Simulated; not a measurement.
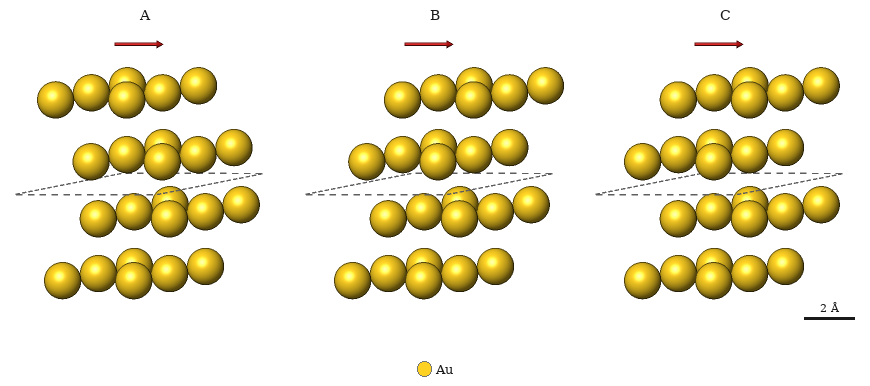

Energy scan for solid Au (P6_3/mmc), in which the crystal above a cut along the (0 0 1) plane of the conventional cell (between a plane of Au below and one of Au above, 2.43 Å apart) is slid rigidly by fractions of an in-plane lattice vector 2.89 Å long (a generalised stacking fault). One cut stands in each cell, which starts 9.7 Å high; nothing is relaxed, and the dashed outline marks the cut, the arrow on top the direction of slip. Style: spheres-only. Shown: the layers on both sides of the cut, from the side, nearly along the cut plane.

Computed with an electronic-structure code, DFT r2SCAN, scalar-relativistic, plane waves, PAW. (plane-wave cutoff 500 eV; k-point mesh 23 × 23 × 6; occupations gaussian; smearing width 0.15 eV; no spin polarisation). Energies (free energies at the smearing named) are counted from the relaxed crystal.

Rank the frames from lowest to highest energy.

Lowest first: C (the slip 0.00, 0 mJ/m²), B (the slip 0.20, 101 mJ/m²), A (the slip 0.40, 315 mJ/m²). Over the whole scan: the curve starts and ends at zero, since a full lattice vector restores the crystal. Its highest computed point is 315 mJ/m² at slip 0.40 and 0.60. The points are too sparse to place its extrema closely. Relaxation across the fault would lower the values.

Run times: 5 of the runs behind this (r2SCAN single point; inputs of 4 atoms) took 33 s to 3.7 min of wall time each (median 3.4 min), on 2 threads of AMD EPYC 7R43 (Zen 3). Launch command: `dft run input.yaml --threads 2 --pin off --max-ram 5120MiB --backend cpu --events-out ev --progress --plain --runs-dir out`. The hosts were shared, so the times are rough. The program was a development build.
